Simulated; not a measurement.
**Band-structure calculation, with input and output: HfO$_{2}$**

The run: band-structure calculation of HfO$_{2}$ (P2₁/c, 12 atoms in the cell). Method and program: DFT PBE, scalar-relativistic, plane waves, PAW, no spin polarisation.

The structure derives from an entry of the Crystallography Open Database.

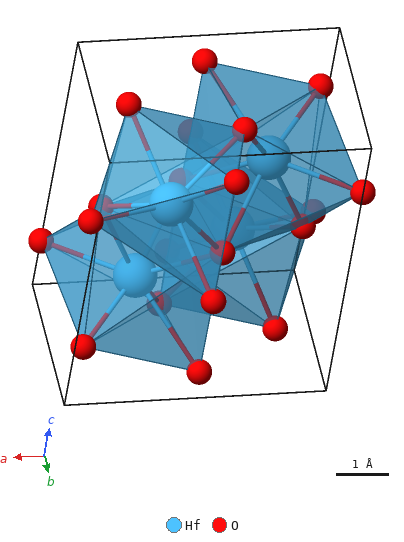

Fig. 1: The input geometry (polyhedral view of the cell of the calculation, seen at an oblique angle; polyhedra are completed across the faces of the cell).

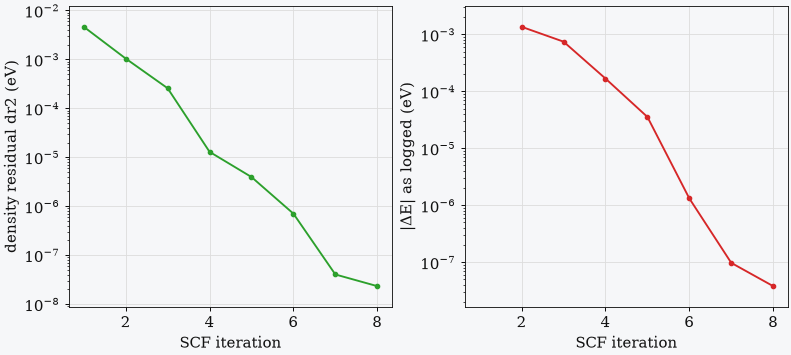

Fig. 2: Convergence of the self-consistent field: density residual dr2 and size of the energy change against the SCF iteration. The residual falls at every step.

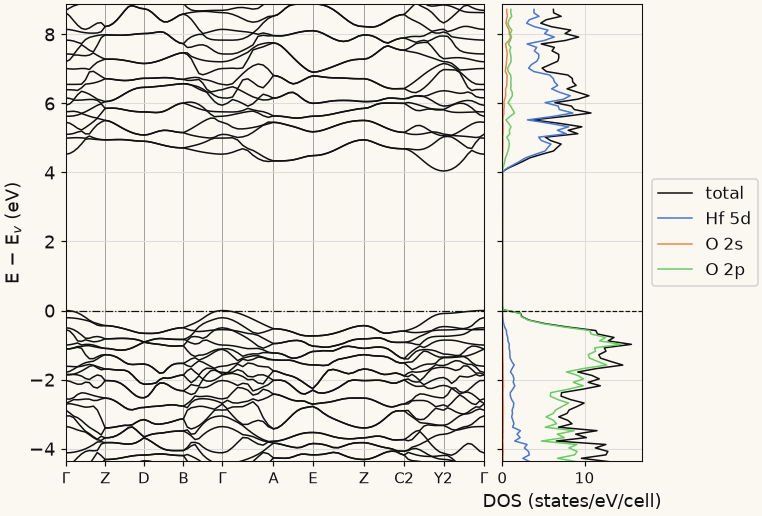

Fig. 3: Band structure along Γ–Z–D–B–Γ–A–E–Z–C2–Y2–Γ and density of states (projected on Löwdin-orthogonalised atomic shells), with energies from the valence-band top. There is a gap of 4.04 eV on this path, indirect, from Γ to Y2.

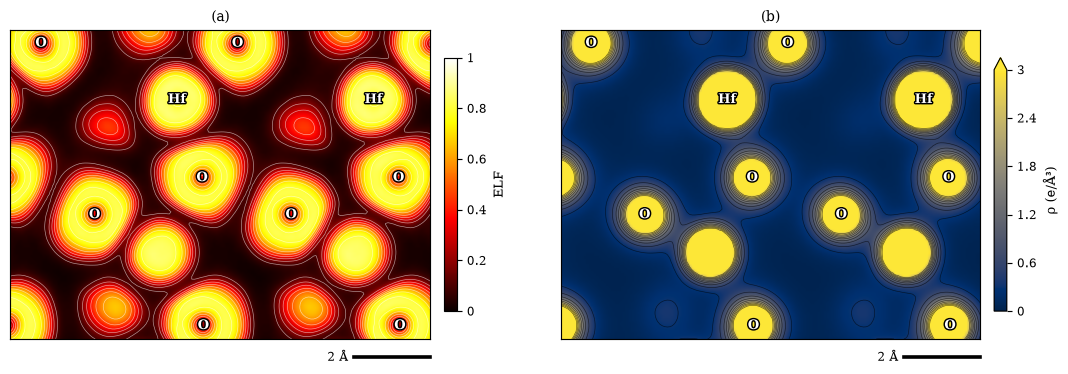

Fig. 4: (a) ELF; (b) valence electron density on the (011) plane of the conventional cell. The plane passes through Hf and O nuclei. Hf–O (2.16 Å): ρ at the midpoint is about 0.63 e/Å³; the ELF peaks at about 0.85 in the valence shell of O, 0.6 Å from its nucleus, and drops to about 0.15 between the two atoms. Away from the nuclei the density in this plane falls to 0.02 e/Å³ at its lowest. The strong features right at Hf lie inside the PAW spheres (semicore, d or f shells) and say nothing about bonding. The plotted fields are those of the smooth pseudo-waves, so they aren't physical inside the PAW spheres.

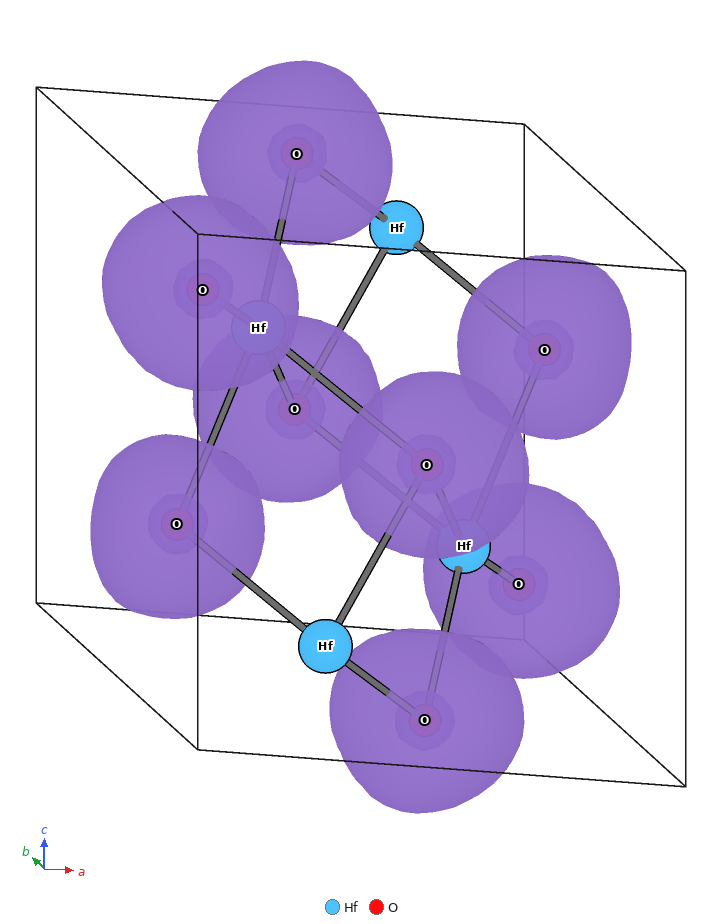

Fig. 5: Isosurface of the ELF at 0.6 (purple), seen slightly off an axis. Core shells and regions of very low density are left out. Sticks mark near contacts. The outline is the cell set on symmetry axes. Along the contacts the grid gives the following. Hf–O (2.05 Å): the ELF peaks at about 0.85 in the valence shell of O, 0.6 Å from its nucleus, and drops to about 0.20 between the two atoms. Hf–O (2.15 Å): the ELF peaks at about 0.85 in the valence shell of O, 0.6 Å from its nucleus, and drops to about 0.20 between the two atoms.

The input that produced these results follows, with the program's output.

**Input**
```yaml
crystal:
  lattice:
    - [5.1608408625, 0.0, -0.0153390586]
    - [0.0, 5.2121898913, 0.0]
    - [-0.8814769871, 0.0, 5.278723738]
  atoms:
    - { symbol: Hf, position: [0.2757243771, 0.0428613274, 0.2084023826] }
    - { symbol: Hf, position: [0.7242756229, 0.5428613274, 0.2915976174] }
    - { symbol: Hf, position: [0.7242756229, 0.9571386726, 0.7915976174] }
    - { symbol: Hf, position: [0.2757243771, 0.4571386726, 0.7084023826] }
    - { symbol: O, position: [0.4491331776, 0.7572235638, 0.4767005036] }
    - { symbol: O, position: [0.5508668224, 0.2572235638, 0.0232994964] }
    - { symbol: O, position: [0.5508668224, 0.2427764362, 0.5232994964] }
    - { symbol: O, position: [0.4491331776, 0.7427764362, 0.9767005036] }
    - { symbol: O, position: [0.0672019312, 0.3287421748, 0.3483696698] }
    - { symbol: O, position: [0.9327980688, 0.8287421748, 0.1516303302] }
    - { symbol: O, position: [0.9327980688, 0.6712578252, 0.6516303302] }
    - { symbol: O, position: [0.0672019312, 0.1712578252, 0.8483696698] }
basis:
  ecutwfc: 420
kpoints:
  mp_grid: { grid: [6, 6, 6] }
  band_path:
    path:
      - [0.0, 0.0, 0.0]
      - [0.0, 0.5, 0.0]
      - [0.0, 0.5, 0.5]
      - [0.0, 0.0, 0.5]
      - [0.0, 0.0, 0.0]
      - [-0.5, 0.0, 0.5]
      - [-0.5, 0.5, 0.5]
      - [0.0, 0.5, 0.0]
      - [-0.5, 0.5, 0.0]
      - [-0.5, 0.0, 0.0]
      - [0.0, 0.0, 0.0]
    npoints: 10
hamiltonian:
  xc: pbe
scf:
  occupations: { method: gaussian, width: 0.02 }
  n_extra_bands: 30
output:
  forces: true
  stress: true
  eigenvalues: true
  populations: true
  dos: { projected: true, de: 0.02, nscf_kmesh: { grid: [9, 9, 9] } }
  bader: false
  write_density: true
  write_potential: true
  elf: true
  volumetric_format: npy
```

Launch command:
```bash
dft run input.yaml --threads 8 --pin off --max-ram 22528MiB --backend cpu --events-out ev --progress --plain --runs-dir out
```

**What the program printed**
```
scf.n_extra_bands = 30 over 76 filled bands (N_el = 152.0): the run solves 106 bands
Engine: dft, aarch64-unknown-linux-gnu
Pseudopotentials: kind: paw
Pseudopotential: Hf, paw, valence charge 26, recommended cutoff 420 eV (normal), Hf.paw
Pseudopotential: O, paw, valence charge 6, recommended cutoff 420 eV (normal), O.paw
Functional definition: PBE
  parameter kappa = 0.804
  parameter beta = 0.06672455060314922
  exchange = pbe_x(kappa = kappa, mu = beta*pi^2/3)
  correlation = pbe_c(beta = beta)
Crystal: 12 atoms, lattice volume = 141.923 Å³
Basis set: ecut = 420 eV, 2773 PW (Γ), exchange–correlation on 72×72×72 points (8 copies of the dense FFT grid, shifted against one another)
Bands: 106, of which v1, the nominal top of the filled ones, is band 76 counted from 1 (75 counted from 0)
Symmetry: 4 space group operations
Space group: P21/c (ITA 14), of the structure as read, at distance tolerance 5.2e-5 Å
k-points: 80 of 216
Non-local potential: Hf, projectors of the file, l = 0: 3, l = 1: 2, l = 2: 2, l = 3: 3
Non-local potential: O, projectors of the file, l = 0: 2, l = 1: 2, l = 2: 1
PAW form: soft (Blöchl's): semilocal exchange-correlation on the pseudo side does not see the compensation charge
PAW one-centre angular grid: Hf, 590 points (default); XC on 64 Gauss nodes
PAW one-centre angular grid: O, 110 points (default); XC on 64 Gauss nodes
Initial density: superposition of atomic densities (neutral atoms: chi_scale 0, normalization atom), corrected by the library's trained network
Initial wavefunctions: pseudopotential atomic-orbital guess
Functional: x = pbe(κ = 0.804, μ = 0.2195149727645171), c = pbe(β = 0.06672455060314922)
SCF iter   1: F=—  HF=-67446.717904 eV  |F-HF|=—  |Δ(HF+E_count)|=         —  Δρ=2.83e-3  dr2=4.63e-3  ethr=1.77e-3  ⟨swp⟩=5.7  Hψ=26837  notcnv=0  defer=1103
preconditioner: auto → Resta (q_TF=auto, 2.760 Å⁻¹)  ε∞=4.3  [insulator: Δε(μ)=4.050 eV  Ē_g=20.607 eV  σ=0.020 eV  W_gap=1.00  n_scr=52 (ndim 8)  ℏωp=37.4 eV  f_vac=0.081  D(μ)=0.00/eV (n_scr^D=0)  ε∞_Penn≈4.3]
SCF iter   2: F=—  HF=-67446.719260 eV  |F-HF|=—  |Δ(HF+E_count)|=   1.36e-3  Δρ=1.46e-3  dr2=1.04e-3  ethr=3.04e-6  ⟨swp⟩=2.0  Hψ=15055  notcnv=0  defer=1889
SCF iter   3: F=—  HF=-67446.720006 eV  |F-HF|=—  |Δ(HF+E_count)|=   7.46e-4  Δρ=5.81e-4  dr2=2.57e-4  ethr=6.84e-7  ⟨swp⟩=2.0  Hψ=11067  notcnv=0  defer=1889
SCF iter   4: F=—  HF=-67446.720175 eV  |F-HF|=—  |Δ(HF+E_count)|=   1.68e-4  Δρ=1.02e-4  dr2=1.29e-5  ethr=1.69e-7  ⟨swp⟩=2.0  Hψ=11359  notcnv=0  defer=1889
SCF iter   5: F=—  HF=-67446.720139 eV  |F-HF|=—  |Δ(HF+E_count)|=   3.56e-5  Δρ=5.37e-5  dr2=3.94e-6  ethr=8.48e-9  ⟨swp⟩=2.0  Hψ=11526  notcnv=0  defer=1889
SCF iter   6: F=—  HF=-67446.720140 eV  |F-HF|=—  |Δ(HF+E_count)|=   1.32e-6  Δρ=2.41e-5  dr2=7.03e-7  ethr=2.59e-9  ⟨swp⟩=2.0  Hψ=11359  notcnv=0  defer=1889
SCF iter   7: F=—  HF=-67446.720140 eV  |F-HF|=—  |Δ(HF+E_count)|=   9.76e-8  Δρ=5.41e-6  dr2=4.02e-8  ethr=6.58e-11  ⟨swp⟩=13.1  Hψ=66853  notcnv=0
SCF iter   8: F=-67446.720140 eV  HF=-67446.720140 eV  |F-HF|=7.32e-9  |Δ(HF+E_count)|=   3.81e-8  Δρ=3.98e-6  dr2=2.32e-8  ethr=2.65e-11  ⟨swp⟩=9.6  Hψ=51386  notcnv=0
SCF 1 converged in 8 iterations: F = -67446.720140 eV  dr2 = 2.32e-8
  greatest PAW one-centre occupation: 0.999 electrons in one spin orbital (limit 2), on the Hf atom at site 3 (counted from 0), in its partial waves of l = 0
NSCF: frozen V_eff on 101 k-points
NSCF: frozen V_eff on 205 k-points
SCF converged after 8 iterations
Free energy (F): -67446.720140 eV
Harris-Foulkes:  -67446.720140 eV  (|F-HF|=7.32e-9)
Internal energy: -67446.720140 eV  (E = F + TS)
E sigma→0 (E₀):  -67446.720140 eV
Fermi energy:    15.713098 eV
--- Per-component energies (eV) ---
  E_band       = -65.961568
  E_kinetic    = 3083.563722
  E_local      = -24890.797054  (includes V_loc(G=0)·N_el)
  E_nonlocal   = -4588.418961
  E_hartree    = 11365.736818
  E_xc         = -1789.854344
  E_vxc        = -1817.420541  (∫ρ·V_xc dr)
  E_paw        = -28972.813120  (= ΣΔE_a)
  E_vpaw       = 5415.640457  (= ΣTr[D̂ρ^β])
  E_aug_tail   = 0.019861  (compensation charges beyond the density's cutoff)
  E_ewald      = -21654.157063
  E_smearing   = -0.000000  (= −TS)
  E_closure    = 0.000000  (closes the sum)
  Σ components = -67446.720140   (vs F -67446.720140, Δ=0.00e0)
--- Forces (eV/Å), atoms counted from 1 ---
  atom   1  Hf     0.00431948     0.00066643    -0.00229130
  atom   2  Hf    -0.00431948     0.00066643     0.00229130
  atom   3  Hf    -0.00431948    -0.00066643     0.00229130
  atom   4  Hf     0.00431948    -0.00066643    -0.00229130
  atom   5  O      0.00138568    -0.00047543    -0.00139647
  atom   6  O     -0.00138568    -0.00047543     0.00139647
  atom   7  O     -0.00138568     0.00047543     0.00139647
  atom   8  O      0.00138568     0.00047543    -0.00139647
  atom   9  O     -0.00028099    -0.00009645     0.00043779
  atom  10  O      0.00028099    -0.00009645    -0.00043779
  atom  11  O      0.00028099     0.00009645    -0.00043779
  atom  12  O     -0.00028099     0.00009645     0.00043779
  max |Σ_I F_I| component: 8.67e-19 eV/Å
--- Stress (GPa, compression-positive) ---
        0.006360       0.000000      -0.008538
        0.000000      -0.005941       0.000000
       -0.008538       0.000000       0.004550
  P = ⅓ Tr σ = 0.0017 GPa (0.017 kbar)
--- Band table (eV; the first three rows and the last of 80) ---
  k-point 0: bands = ["-46.7719", "-46.7542", "-46.7518", "-46.7511", "-15.8120", "-15.7865", "-15.7597", "-15.5950", "-15.5279", "-15.4953", "-15.4717", "-15.4373", "-15.4095", "-15.4095", "-15.3585", "-15.3078", "-4.2915", "-2.9988", "-2.8828", "-2.8303", "-2.4082", "-2.3968", "-2.2958", "-2.2057", "3.3362", "3.3450", "3.3479", "3.3483", "3.3551", "3.3559", "3.3616", "3.3649", "3.3661", "3.3672", "3.3696", "3.3714", "3.3735", "3.3738", "3.3755", "3.3797", "3.3858", "3.3861", "3.3876", "3.3901", "3.3940", "3.3994", "3.4031", "3.4111", "3.4190", "3.4311", "3.4430", "3.4776", "8.3170", "8.4217", "8.9325", "9.1455", "9.2403", "9.5715", "10.3319", "10.6393", "10.8090", "10.9813", "11.0040", "11.1334", "11.6663", "11.8264", "11.8443", "11.9016", "12.0795", "12.5721", "12.5785", "12.6932", "13.1400", "13.1935", "13.4852", "13.6928", "18.2205", "18.6859", "18.7940", "19.1438", "19.3191", "19.4473", "19.6390", "19.8511", "20.0879", "20.2412", "20.7009", "20.8956", "21.1230", "21.5239", "21.8356", "22.3204", "22.3861", "22.8762", "23.6772", "23.8298", "24.3214", "25.7958", "25.9521", "26.0526", "26.8364", "27.1432", "27.7071", "27.9518", "28.1519", "28.3795"]
  k-point 1: bands = ["-46.7707", "-46.7552", "-46.7518", "-46.7514", "-15.7956", "-15.7610", "-15.7489", "-15.6120", "-15.5452", "-15.4868", "-15.4679", "-15.4534", "-15.4101", "-15.4015", "-15.3624", "-15.3322", "-4.1901", "-2.9717", "-2.9206", "-2.8253", "-2.4880", "-2.3810", "-2.3338", "-2.2197", "3.3357", "3.3444", "3.3462", "3.3491", "3.3534", "3.3559", "3.3638", "3.3648", "3.3665", "3.3674", "3.3694", "3.3702", "3.3716", "3.3751", "3.3761", "3.3826", "3.3842", "3.3856", "3.3885", "3.3922", "3.3932", "3.3958", "3.4077", "3.4104", "3.4192", "3.4301", "3.4409", "3.4715", "8.4003", "8.5590", "9.1104", "9.1887", "9.3596", "9.6331", "10.2220", "10.5566", "10.6398", "10.8718", "11.1229", "11.2085", "11.5058", "11.6423", "11.9149", "12.0255", "12.0959", "12.3948", "12.4759", "12.8016", "13.0063", "13.1143", "13.3887", "13.5900", "18.2499", "18.6296", "18.6904", "19.2522", "19.4138", "19.4679", "19.9194", "20.0243", "20.0274", "20.3541", "20.5832", "20.9128", "21.3059", "21.5568", "21.7603", "22.3501", "22.3806", "22.9105", "23.5094", "23.8529", "24.2338", "25.1842", "26.0730", "26.1602", "27.0580", "27.1894", "27.7552", "27.9573", "28.0246", "28.7192"]
  k-point 2: bands = ["-46.7673", "-46.7582", "-46.7518", "-46.7516", "-15.7497", "-15.7208", "-15.6957", "-15.6395", "-15.6043", "-15.4998", "-15.4583", "-15.4553", "-15.4185", "-15.3932", "-15.3827", "-15.3722", "-3.9105", "-3.1395", "-2.9030", "-2.8182", "-2.5117", "-2.4154", "-2.3994", "-2.2726", "3.3350", "3.3389", "3.3496", "3.3513", "3.3516", "3.3571", "3.3605", "3.3635", "3.3660", "3.3677", "3.3693", "3.3718", "3.3738", "3.3739", "3.3768", "3.3808", "3.3817", "3.3871", "3.3871", "3.3875", "3.3979", "3.4015", "3.4124", "3.4144", "3.4205", "3.4273", "3.4356", "3.4552", "8.6530", "8.9466", "9.2293", "9.4031", "9.7594", "9.9107", "9.9158", "10.1770", "10.3162", "10.9062", "11.1164", "11.2104", "11.3716", "11.5019", "11.7308", "11.8744", "12.1834", "12.2996", "12.3807", "12.7209", "12.9374", "13.0868", "13.1510", "13.3526", "18.3160", "18.4875", "18.7403", "19.0474", "19.5628", "19.6944", "20.1434", "20.1898", "20.3758", "20.4473", "20.6896", "20.9950", "21.3669", "21.6732", "21.9337", "22.3444", "22.3706", "22.9890", "23.0980", "23.7751", "24.0869", "24.2595", "26.2267", "26.8440", "26.9535", "27.2891", "27.6043", "27.8296", "28.1921", "29.2098"]
  k-point 79: bands = ["-46.7599", "-46.7599", "-46.7545", "-46.7545", "-15.7903", "-15.7903", "-15.7648", "-15.7648", "-15.4725", "-15.4725", "-15.4099", "-15.4099", "-15.4058", "-15.4058", "-15.3496", "-15.3496", "-3.4410", "-3.4410", "-3.1370", "-3.1370", "-2.3222", "-2.3222", "-2.2904", "-2.2904", "3.3445", "3.3445", "3.3489", "3.3489", "3.3575", "3.3575", "3.3575", "3.3575", "3.3725", "3.3725", "3.3729", "3.3729", "3.3752", "3.3752", "3.3813", "3.3813", "3.3833", "3.3833", "3.3834", "3.3834", "3.3933", "3.3933", "3.4070", "3.4070", "3.4228", "3.4228", "3.4377", "3.4377", "9.2953", "9.2953", "9.5131", "9.5131", "9.8408", "9.8408", "10.1606", "10.1606", "10.9151", "10.9151", "10.9805", "10.9805", "11.3870", "11.3870", "11.4320", "11.4320", "12.1183", "12.1183", "12.5071", "12.5071", "12.6611", "12.6611", "12.9581", "12.9581", "18.1784", "18.1784", "18.8683", "18.8683", "19.3191", "19.3191", "19.6931", "19.6931", "20.4877", "20.4877", "20.5932", "20.5932", "21.7962", "21.7962", "22.5747", "22.5747", "23.3415", "23.3415", "23.7931", "23.7931", "24.6621", "24.6621", "25.0263", "25.0263", "25.9285", "25.9285", "26.3009", "26.3009", "29.6939", "29.6939"]
--- Löwdin populations: 12 sites ---
  site symbol       q [e]
     0     Hf     24.5630
     1     Hf     24.5630
     2     Hf     24.5630
     3     Hf     24.5630
     4      O      6.6940
     5      O      6.6940
     6      O      6.6940
     7      O      6.6940
     8      O      6.6478
     9      O      6.6478
    10      O      6.6478
    11      O      6.6478
  spilling = 0.002505 (of n_electrons = 152.000000)
```

**File populations.tsv**
```
# site	symbol	l	j	q
# orbitals = lowdin
# n_electrons = 152.000000
# spilling = 0.002505
0	Hf	0_5S	-	1.969127
0	Hf	0_6S	-	0.440638
0	Hf	1_5P	-	5.983584
0	Hf	2_5D	-	2.173038
0	Hf	3_4F	-	13.996628
1	Hf	0_5S	-	1.969127
1	Hf	0_6S	-	0.440638
1	Hf	1_5P	-	5.983584
1	Hf	2_5D	-	2.173038
1	Hf	3_4F	-	13.996628
2	Hf	0_5S	-	1.969127
2	Hf	0_6S	-	0.440638
2	Hf	1_5P	-	5.983584
2	Hf	2_5D	-	2.173038
2	Hf	3_4F	-	13.996628
3	Hf	0_5S	-	1.969127
3	Hf	0_6S	-	0.440638
3	Hf	1_5P	-	5.983584
3	Hf	2_5D	-	2.173038
3	Hf	3_4F	-	13.996628
4	O	0_2S	-	1.701830
4	O	1_2P	-	4.992181
5	O	0_2S	-	1.701830
5	O	1_2P	-	4.992181
6	O	0_2S	-	1.701830
6	O	1_2P	-	4.992181
7	O	0_2S	-	1.701830
7	O	1_2P	-	4.992181
8	O	0_2S	-	1.690032
8	O	1_2P	-	4.957763
9	O	0_2S	-	1.690032
9	O	1_2P	-	4.957763
10	O	0_2S	-	1.690032
10	O	1_2P	-	4.957763
11	O	0_2S	-	1.690032
11	O	1_2P	-	4.957763
```

**Results in brief**

| quantity | value |
| --- | --- |
| outcome | converged |
| space group (tolerance 0.01 Å) | P2₁/c (14) |
| electrons treated | 152 |
| free energy | −67446.7201 eV |
| Fermi energy | 15.713 eV |
| gap on the k-point mesh | 4.04 eV |
| gap on the band path | 4.04 eV |
| pressure | 0.00 GPa |
| largest force (length of the vector) | 0.005 eV/Å |
| hardware | 8 threads of an Arm (aarch64) CPU, shared host |
| wall time | 50 s (CPU time 6.5 min) |
| peak memory | 2.2 GiB |

Spin–orbit coupling is left out, which matters for Hf.

Hardware: 8 threads of Arm Neoverse V2. The machine was shared, and the program was a development build.
